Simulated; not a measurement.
Geometry relaxation of P (part 2 of 2)

The same run, continued: P (slab, 16 atoms in the cell); DFT PBE+D3(BJ), scalar-relativistic, plane waves, PAW, no spin polarisation; cutoff 420 eV, 10×8×1 k-mesh, Gaussian smearing of 0.01 eV. The structure derives from an entry of the Crystallography Open Database.

### Output, continued
```
  k-point 2: bands = ["-20.0569", "-19.9460", "-19.8213", "-19.7756", "-18.0521", "-17.8917", "-17.7445", "-17.7056", "-14.4911", "-14.3612", "-14.1856", "-14.0824", "-12.4522", "-12.1713", "-11.9038", "-11.8288", "-10.2338", "-9.8212", "-9.2190", "-8.5782", "-8.4642", "-8.3737", "-8.3378", "-8.2672", "-8.2389", "-8.1298", "-7.9907", "-7.9888", "-7.1811", "-7.1417", "-7.0263", "-6.9115", "-6.8898", "-6.6533", "-6.0288", "-5.5545", "-5.4496", "-5.4072", "-5.2729", "-5.1809", "-3.8008", "-3.3764", "-3.1553", "-3.0501", "-2.9696", "-2.9238", "-2.8861", "-2.8450", "-2.8207", "-2.6929", "-2.2160", "-2.0301", "-1.9880", "-1.8731", "-1.8667", "-1.8085"]
  k-point 29: bands = ["-16.9211", "-16.9211", "-16.9211", "-16.9211", "-16.8246", "-16.8246", "-16.8246", "-16.8246", "-14.8726", "-14.8726", "-14.8726", "-14.8726", "-14.7454", "-14.7454", "-14.7454", "-14.7454", "-10.6152", "-10.6152", "-10.6152", "-10.6152", "-10.3303", "-10.3303", "-10.3303", "-10.3303", "-9.9832", "-9.9832", "-9.9832", "-9.9832", "-9.7490", "-9.7490", "-9.7490", "-9.7490", "-6.7853", "-6.7853", "-6.7853", "-6.7853", "-6.5130", "-6.5130", "-6.5130", "-6.5130", "-2.7157", "-2.7157", "-2.7157", "-2.7157", "-2.3293", "-2.3293", "-2.3293", "-2.3293", "-0.0439", "-0.0439", "-0.0439", "-0.0439", "0.0587", "0.0587", "0.0587", "0.0587"]
--- Relaxed structure (1 steps of the walk, 1 accepted, 1 SCFs on fresh bases) ---
  F+E_penalty+E_count = -12096.05395112 eV   max|allowed force component| = 2.369e-4 eV/Å   (the final SCF, on the basis selected at the relaxed cell)
  cell:  # Å, volume = 853.5083 Å³
    - [3.3134352719, 0.0, 0.0]
    - [0.0, 4.228241989, 0.0]
    - [0.0, 0.0, 60.9213367965]
  atoms:
    - { symbol: P, position: [0.0, 0.5751652373, 0.3566733704] }
    - { symbol: P, position: [0.49999999999999994, 0.9248347627, 0.3566733704] }
    - { symbol: P, position: [0.49999999999999994, 0.0741597182, 0.3921036611] }
    - { symbol: P, position: [0.0, 0.4258402818, 0.3921036611] }
    - { symbol: P, position: [0.49999999999999994, 0.5744581796, 0.4403257834] }
    - { symbol: P, position: [0.0, 0.9255418204, 0.4403257834] }
    - { symbol: P, position: [0.0, 0.0743259691, 0.4758665402] }
    - { symbol: P, position: [0.49999999999999994, 0.4256740309, 0.4758665402] }
    - { symbol: P, position: [0.0, 0.5743259691, 0.5241334598] }
    - { symbol: P, position: [0.49999999999999994, 0.9256740309, 0.5241334598] }
    - { symbol: P, position: [0.49999999999999994, 0.07445817959999998, 0.5596742166] }
    - { symbol: P, position: [0.0, 0.4255418204, 0.5596742166] }
    - { symbol: P, position: [0.49999999999999994, 0.5741597182, 0.6078963389000002] }
    - { symbol: P, position: [0.0, 0.9258402818, 0.6078963389000002] }
    - { symbol: P, position: [0.0, 0.0751652373, 0.6433266296] }
    - { symbol: P, position: [0.49999999999999994, 0.4248347627, 0.6433266296] }
```

### Trajectory as extended XYZ (Å, eV, eV/Å), 2 frames, from step=1 to step=2
```
16
Lattice="3.3134 0.0000 0.0000 0.0000 4.2282 0.0000 0.0000 0.0000 60.9213" Properties=species:S:1:pos:R:3:forces:R:3 step=1 energy=-12096.05395
P     0.0000    2.4319   21.7290    0.0000   0.0002   0.0001
P     1.6567    3.9104   21.7290    0.0000  -0.0002   0.0001
P     1.6567    0.3136   23.8875    0.0000  -0.0002  -0.0001
P     0.0000    1.8006   23.8875    0.0000   0.0002  -0.0001
P     1.6567    2.4289   26.8252    0.0000   0.0000   0.0000
P     0.0000    3.9134   26.8252    0.0000   0.0000   0.0000
P     0.0000    0.3143   28.9904    0.0000  -0.0002  -0.0001
P     1.6567    1.7999   28.9904    0.0000   0.0002  -0.0001
P     0.0000    2.4284   31.9309    0.0000  -0.0002   0.0001
P     1.6567    3.9140   31.9309    0.0000   0.0002   0.0001
P     1.6567    0.3148   34.0961    0.0000   0.0000   0.0000
P     0.0000    1.7993   34.0961    0.0000   0.0000   0.0000
P     1.6567    2.4277   37.0339    0.0000  -0.0002   0.0001
P     0.0000    3.9147   37.0339    0.0000   0.0002   0.0001
P     0.0000    0.3178   39.1923    0.0000   0.0002  -0.0001
P     1.6567    1.7963   39.1923    0.0000  -0.0002  -0.0001
16
Lattice="3.3134 0.0000 0.0000 0.0000 4.2282 0.0000 0.0000 0.0000 60.9213" Properties=species:S:1:pos:R:3:forces:R:3 step=2 energy=-12096.05395
P     0.0000    2.4319   21.7290    0.0000   0.0002   0.0001
P     1.6567    3.9104   21.7290    0.0000  -0.0002   0.0001
P     1.6567    0.3136   23.8875    0.0000  -0.0002  -0.0001
P     0.0000    1.8006   23.8875    0.0000   0.0002  -0.0001
P     1.6567    2.4289   26.8252    0.0000   0.0000   0.0000
P     0.0000    3.9134   26.8252    0.0000   0.0000   0.0000
P     0.0000    0.3143   28.9904    0.0000  -0.0002  -0.0001
P     1.6567    1.7999   28.9904    0.0000   0.0002  -0.0001
P     0.0000    2.4284   31.9309    0.0000  -0.0002   0.0001
P     1.6567    3.9140   31.9309    0.0000   0.0002   0.0001
P     1.6567    0.3148   34.0961    0.0000   0.0000   0.0000
P     0.0000    1.7993   34.0961    0.0000   0.0000   0.0000
P     1.6567    2.4277   37.0339    0.0000  -0.0002   0.0001
P     0.0000    3.9147   37.0339    0.0000   0.0002   0.0001
P     0.0000    0.3178   39.1923    0.0000   0.0002  -0.0001
P     1.6567    1.7963   39.1923    0.0000  -0.0002  -0.0001
```

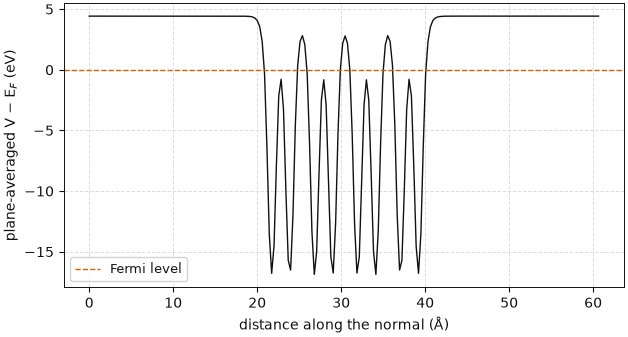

Plane average of the electrostatic potential energy of an electron across the cell, from the Fermi level. The vacuum level lies 4.42 eV above the Fermi level.

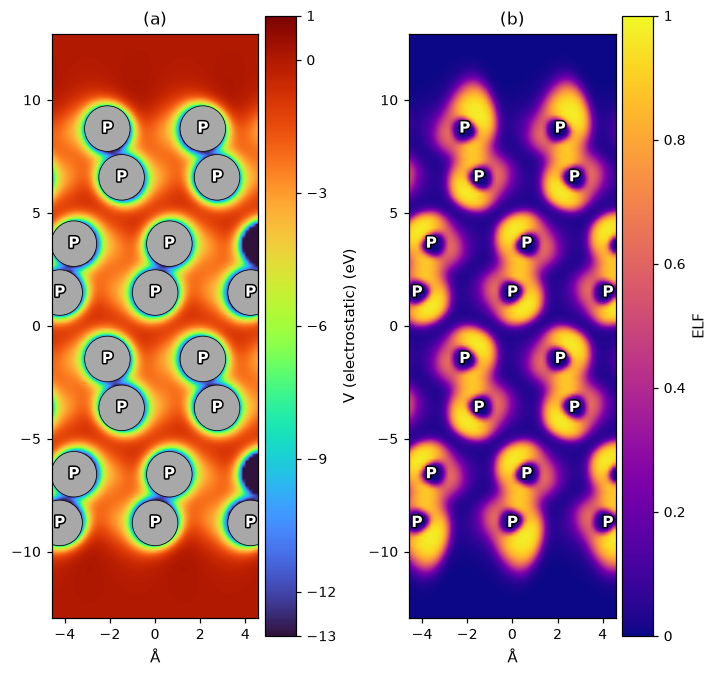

(a) electrostatic potential energy of an electron; (b) ELF on the (100) plane of the calculation cell, a cut from vacuum to vacuum. Grey discs, where drawn, cover atomic cores. Atoms in the plane: P. P–P (2.25 Å): the ELF peaks at about 0.90 between the atoms, which marks a shared electron pair. In a PAW calculation such maps are meaningful between the atoms, not at the nuclei.

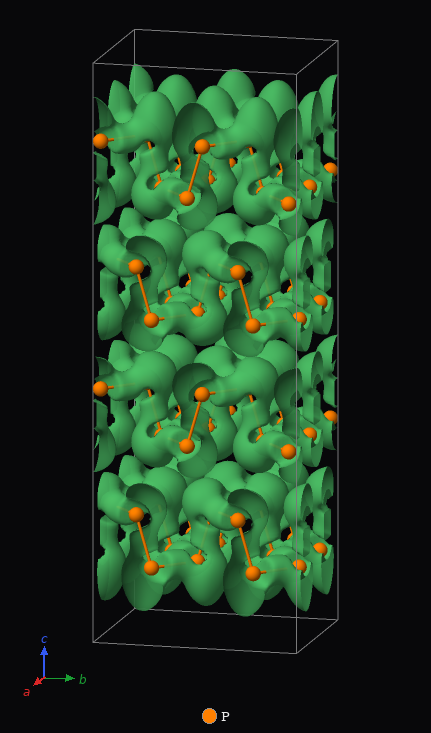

Isosurface of the ELF at 0.7 (green), seen slightly off an axis. Only the valence region is drawn (cores and ρ < 0.01 e/Å³ removed). Sticks mark near contacts.

This output came from the following input.

### Input
```yaml
crystal:
  lattice:
    - [3.3134352719, 0.0, 0.0]
    - [0.0, 4.228241989, 0.0]
    - [0.0, 0.0, 60.9213367965]
  atoms:
    - { symbol: P, position: [0.0, 0.5751652373, 0.3566733704] }
    - { symbol: P, position: [0.5, 0.9248347627, 0.3566733704] }
    - { symbol: P, position: [0.5, 0.0741597182, 0.3921036611] }
    - { symbol: P, position: [0.0, 0.4258402818, 0.3921036611] }
    - { symbol: P, position: [0.5, 0.5744581796, 0.4403257834] }
    - { symbol: P, position: [0.0, 0.9255418204, 0.4403257834] }
    - { symbol: P, position: [0.0, 0.0743259691, 0.4758665402] }
    - { symbol: P, position: [0.5, 0.4256740309, 0.4758665402] }
    - { symbol: P, position: [0.0, 0.5743259691, 0.5241334598] }
    - { symbol: P, position: [0.5, 0.9256740309, 0.5241334598] }
    - { symbol: P, position: [0.5, 0.0744581796, 0.5596742166] }
    - { symbol: P, position: [0.0, 0.4255418204, 0.5596742166] }
    - { symbol: P, position: [0.5, 0.5741597182, 0.6078963389] }
    - { symbol: P, position: [0.0, 0.9258402818, 0.6078963389] }
    - { symbol: P, position: [0.0, 0.0751652373, 0.6433266296] }
    - { symbol: P, position: [0.5, 0.4248347627, 0.6433266296] }
  periodic: [true, true, false]
basis:
  ecutwfc: 420
kpoints:
  mp_grid: { grid: [10, 8, 1] }
hamiltonian:
  xc: pbe
  dispersion: d3bj
scf:
  occupations: { method: gaussian, width: 0.01 }
output:
  forces: true
  stress: true
  eigenvalues: true
  write_density: true
  write_potential: true
  elf: true
  volumetric_format: npy
relax:
  adjacent_minimum: "off"
  f_tol: 0.0015
  max_steps: 50
  cell: { stress_2d_tol: 0.005 }
```

Command:
```bash
dft run input.yaml --threads 8 --pin off --max-ram 22528MiB --backend cpu --events-out ev --progress --plain --runs-dir out
```

### Key numbers

- outcome: converged
- electrons treated: 80
- free energy: −12096.0540 eV
- vacuum level above the Fermi level, top face: 4.42 eV
- vacuum level above the Fermi level, bottom face: 4.42 eV
- Fermi energy: −4.423 eV
- gap on the k-point mesh: 0.13 eV
- final volume: 853.51 Å³
- vacuum level above the Fermi level (upper face): 4.42 eV
- largest force (length of the vector) at the end: under 0.001 eV/Å
- hardware: 8 threads of Intel Xeon @ 2.50GHz (Skylake/Cascade Lake), 189 GiB of memory available, shared host
- wall time: 67 s (CPU time 8.2 min)
- peak memory: 3.2 GiB
